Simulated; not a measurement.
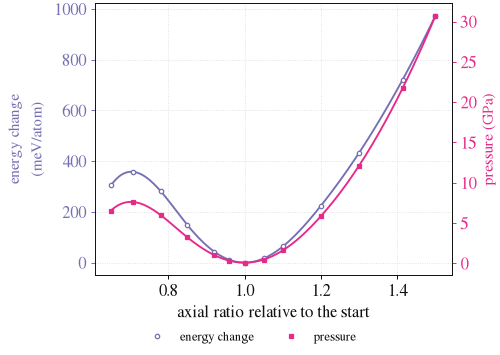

Method: deformation of a crystal at fixed volume, lengths along the axis scaled against those across it, fractional coordinates fixed, by plane-wave density functional theory with PAW datasets, free energies less that of the undisturbed cell, pressure positive in compression; scalar-relativistic. Level: PBE, no spin polarisation.

```
       setting                              value
   wave cutoff                             420 eV
        k mesh                           30×30×30
   occupations                           Gaussian
smearing width                            0.15 eV
       k shift             (0, 0, 0) (mesh steps)
         start                            relaxed
          path                         tetragonal
axis direction  (0, 0, 1) (Cartesian unit vector)
```

Starting cell:
```yaml
crystal:
  lattice:
    - [0.00000, 1.91497, 1.91497]
    - [1.91497, 0.00000, 1.91497]
    - [1.91497, 1.91497, 0.00000]
  atoms:
    - { symbol: Rh, position: [0.00000, 0.00000, 0.00000] }
```

Energy change and pressure against relative axial ratio for Rh, space group Fm-3m (No. 225).

The energy change is 304 meV/atom at relative axial ratio 0.650 and 973 meV/atom at 1.500; the lowest computed point is at relative axial ratio 1.000 (0 meV/atom); the curve passes over a maximum at 0.707 (358 meV/atom) and turns down again towards the edge of the range. The pressure goes from 6.6 GPa at relative axial ratio 0.650 to 30.7 GPa at 1.500, not monotonically, with a low of 0.1 GPa at 1.000.

Timing: 13 of the runs behind this (PBE single point) took 10 to 22 s of wall time each (median 21 s), on one thread of Arm Neoverse V1. Launch command: `dft run input.yaml --threads 1 --pin off --max-ram 2560MiB --backend cpu --events-out ev --progress --plain --runs-dir out`. The hosts were shared, so the times are rough. The program was a development build.
